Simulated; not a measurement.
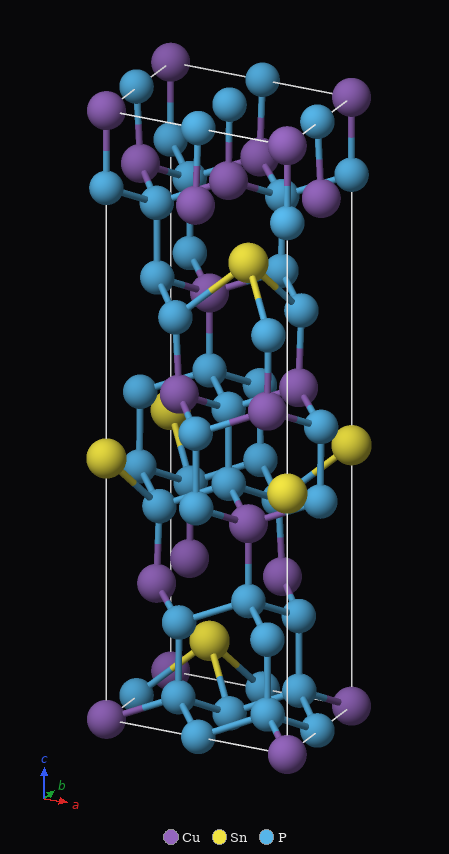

View slightly off an axis, drawn as a ball-and-stick model. The frame is the conventional unit cell; atoms at its boundary are shown with their periodic copies.

Lattice: a = 7.338 Å, b = 7.338 Å, c = 17.920 Å, α = 90.00°, β = 90.00°, γ = 120.00°.

The composition is Cu4SnP10.

Q: State the lattice type.

A: Rhombohedral (trigonal R) lattice; the crystal system is trigonal.

Q: Give the coordination environment of Sn.

A: Three P in a trigonal pyramidal arrangement at about 2.8 Å. Not all metal-metal contacts are counted.

Q: What kind of network do the bonds form?

A: The bonds build a three-dimensional framework.

The model was built from a structure listed in the Materials Project. The structure drawn was relaxed with DFT, PBE, plane waves, PAW.

Timing: the PBE relaxation behind this (15 atoms in its input) took 27 s (wall time) on one NVIDIA H100 GPU, with 2 threads of AMD EPYC 7R13 (Zen 3). The host was shared, and the program was a development build.
